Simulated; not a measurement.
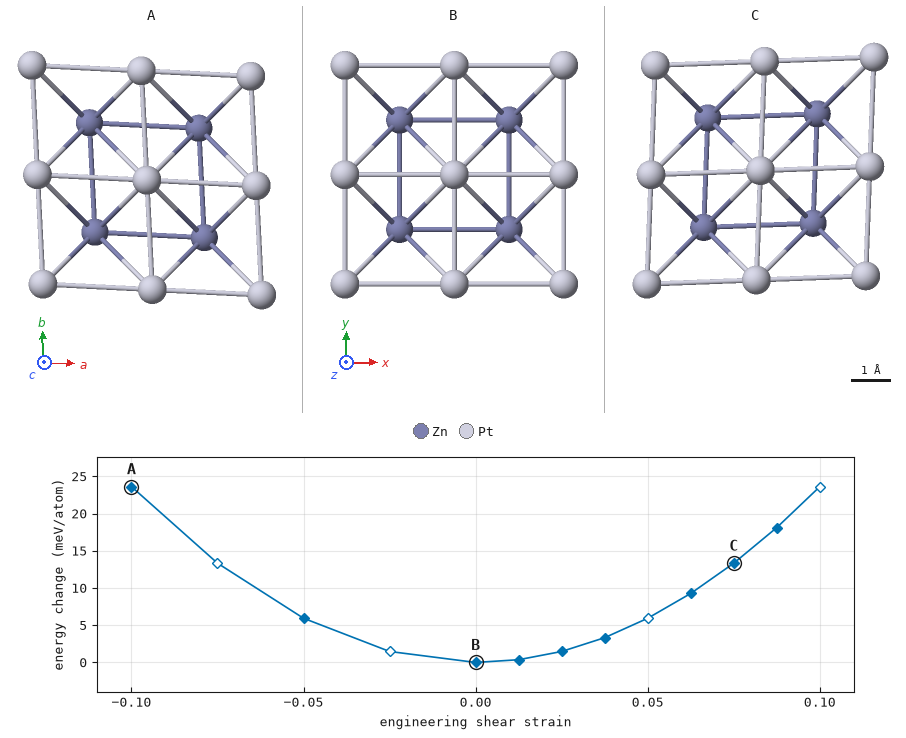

Crystalline ZnPt (P4/mmm): the cell is strained in shear in the xy plane, with the atoms kept at their fractional coordinates. x, y and z are the Cartesian axes of the input. The lettered frames are marked on the plot. Hollow markers are points alike by symmetry, not computed again. Style: ball-and-stick. Shown: the cell of the calculation, repeated 2 × 2 × 3 with one cell outlined, along the c axis.

The calculation used an electronic-structure code, DFT PBEsol, scalar-relativistic, plane waves, PAW. (plane-wave cutoff 420 eV; k-point mesh 16 × 16 × 14; occupations gaussian; smearing width 0.15 eV; no spin polarisation). Energies (free energies at the smearing named) are counted from the cell as listed in its source, which wasn't relaxed.

What does the scan show?

Of the computed points the lowest is at the strain 0.00, 0.0 meV/atom. The end points stand at 23.6 meV/atom (−0.10) and 23.6 meV/atom (0.10). The unrelaxed reference is under a pressure of −5.9 GPa. The distortion takes the space group from P4/mmm to Cmmm. At the strain −0.10 the cell of the drawing goes a 2.864 → 2.868 Å, b 2.864 → 2.868 Å, γ 90.0° → 95.7°.

Run times: 9 of the runs behind this (PBEsol single point; inputs of 2 atoms) took 10 to 22 s of wall time each (median 16 s), on one thread of Arm Neoverse V1 or Arm Neoverse V2. Launch command: `dft run input.yaml --threads 1 --pin off --max-ram 2560MiB --backend cpu --events-out ev --progress --plain --runs-dir out`. The hosts were shared, and the program was a development build.
